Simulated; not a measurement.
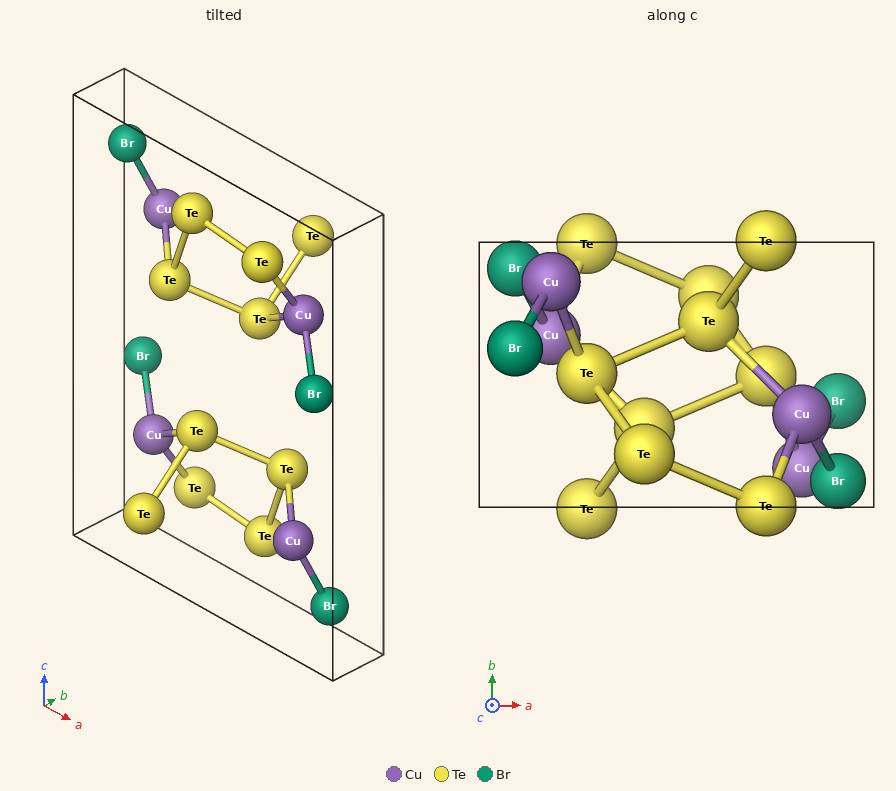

The image is a ball-and-stick drawing of a crystal, viewed slightly off an axis and along the c axis. The edges of the conventional unit cell are marked.

CuTe2Br, space group P2_1/c (No. 14), a = 8.353 Å, b = 5.018 Å, c = 12.306 Å, α = 90.00°, β = 116.74°, γ = 90.00°. Its origin is a structure listed in the Materials Project. Earlier steps of the study may have refined or changed the cell and positions. The program was used for an electronic-structure calculation on it.

This one geometry was computed with an electronic-structure code (DFT, plane waves, PAW) at five levels of theory: r2SCAN, PBE with spin-orbit coupling, PBE0, HSE06 and PBE.

> How does the band gap change with the level of theory?

PBE with spin-orbit coupling: a gap of 0.57 eV, indirect; PBE: a gap of 0.59 eV, indirect; r2SCAN: a gap of 0.71 eV, indirect; HSE06: a gap of 1.29 eV, indirect; PBE0: a gap of 1.95 eV, indirect.

> Collect the results in a table.

| level | cutoff (eV) | k-mesh of the run's cell | gap (eV) | pressure (GPa) |
| --- | --- | --- | --- | --- |
| r2SCAN | 500 | 4×6×2 | 0.71 | 0.9 |
| PBE with spin-orbit coupling | 420 | 4×6×2 | 0.57 | 2.2 |
| PBE0 | 420 | 2×4×2 | 1.95 | 0.8 |
| HSE06 | 420 | 2×4×2 | 1.29 | 0.9 |
| PBE | 420 | 4×6×2 | 0.59 | 2.1 |

Gaps are taken on the k-mesh, the band path or extra points of each run.

Timing: 5 timed runs behind this (inputs of 16 atoms) took 9.8 s to 3.8 min of wall time each (median 27 s), on one NVIDIA H100 GPU, with 2 threads of AMD EPYC 7R13 (Zen 3). For example: r2SCAN single point, 9.8 s; PBE band structure, 27 s; HSE06 single point, 2.7 min; PBE0 single point, 3.8 min. This isn't a like-for-like benchmark. The hosts were shared with other jobs. The program was a development build.
